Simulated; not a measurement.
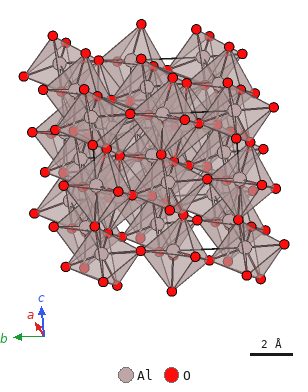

A defect cell of composition Al₅O₈, before the relaxation. Style: polyhedral. Shown: the cell of the calculation (origin shifted), from a free direction.

Computed with an electronic-structure code, DFT PBEsol, scalar-relativistic, plane waves, PAW.

Settings: plane-wave cutoff 420 eV; k-point mesh 2 × 2 × 2; occupations gaussian; smearing width 0.02 eV; mesh shifted by (0.5, 0.5, 0.5); collinear spin; atoms relaxed in a fixed cell; force threshold 0.03 eV/Å; at most 40 steps.

```
CELL_PARAMETERS angstrom
-4.77386 -2.75619 4.33829
4.77386 -2.75619 4.33829
0.00000 5.51238 4.33829
ATOMIC_POSITIONS crystal
Al 0.64792 0.64792 0.14792
Al 0.64792 0.14792 0.64792
Al 0.14792 0.64792 0.64792
Al 0.35208 0.35208 0.35208
Al 0.85208 0.85208 0.35208
Al 0.85208 0.35208 0.85208
Al 0.35208 0.85208 0.85208
Al 0.64792 0.64792 0.64792
Al 0.14792 0.14792 0.64792
Al 0.14792 0.64792 0.14792
Al 0.64792 0.14792 0.14792
Al 0.85208 0.85208 0.85208
Al 0.35208 0.35208 0.85208
Al 0.35208 0.85208 0.35208
Al 0.85208 0.35208 0.35208
O 0.40293 0.59707 0.75000
O 0.90293 0.09707 0.75000
O 0.90293 0.59707 0.25000
O 0.39640 0.09692 0.24881
O 0.40293 0.25000 0.59707
O 0.90293 0.75000 0.59707
O 0.90269 0.25278 0.09114
O 0.40293 0.75000 0.09707
O 0.59707 0.75000 0.40293
O 0.09824 0.25311 0.40236
O 0.09707 0.75000 0.90293
O 0.59707 0.25000 0.90293
O 0.75000 0.40293 0.59707
O 0.25000 0.90293 0.59707
O 0.25349 0.39512 0.09822
O 0.75000 0.90293 0.09707
O 0.25000 0.59707 0.40293
O 0.75000 0.09707 0.40293
O 0.75000 0.59707 0.90293
O 0.25176 0.09318 0.90670
O 0.59707 0.40293 0.25000
O 0.09938 0.89840 0.24689
O 0.09707 0.40293 0.75000
O 0.59707 0.90293 0.75000
```

> What does the optimiser find from here?

The largest move is that of Al4, 0.21 Å along [−1 −1 −1]. By element the largest moves are Al 0.21 Å, O 0.20 Å. The cell stays as it was. Near-neighbour distances that change, for instance: Al9–O35 2.006 → 1.877 Å, Al10–O30 1.917 → 1.798 Å, Al4–O19 1.975 → 1.859 Å, Al13–O35 1.997 → 1.886 Å. Among the angles between lasting bonds that change: O19–Al4–O30 77.3° → 92.8°, O19–Al4–O25 78.9° → 92.8°, O19–Al4–O32 163.0° → 176.8°. Over 5 accepted moves (6 points after the start) the energy falls by 1.363 eV per cell of the calculation. The largest force component goes from 2.2 to 0.01 eV/Å. 1 step only repeated the SCF at the same geometry.

The end point in the same view:

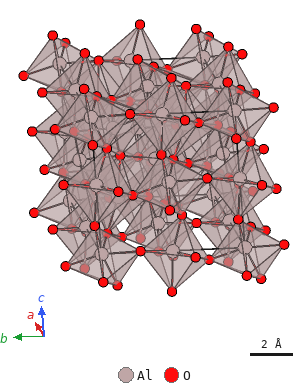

Limits of the set-up: the periodic images lie only 7.0 Å apart, so the values are limited by the cell's size.

Timing: the PBEsol relaxation behind this (39 atoms in its input) needed 1.8 min of wall time on 8 threads of Arm Neoverse V1, with a peak memory of 1.8 GiB. Launch command: `dft run input.yaml --threads 8 --pin off --max-ram 16384MiB --backend cpu --events-out ev --progress --plain --runs-dir out`. The host was shared, and the program was a development build.
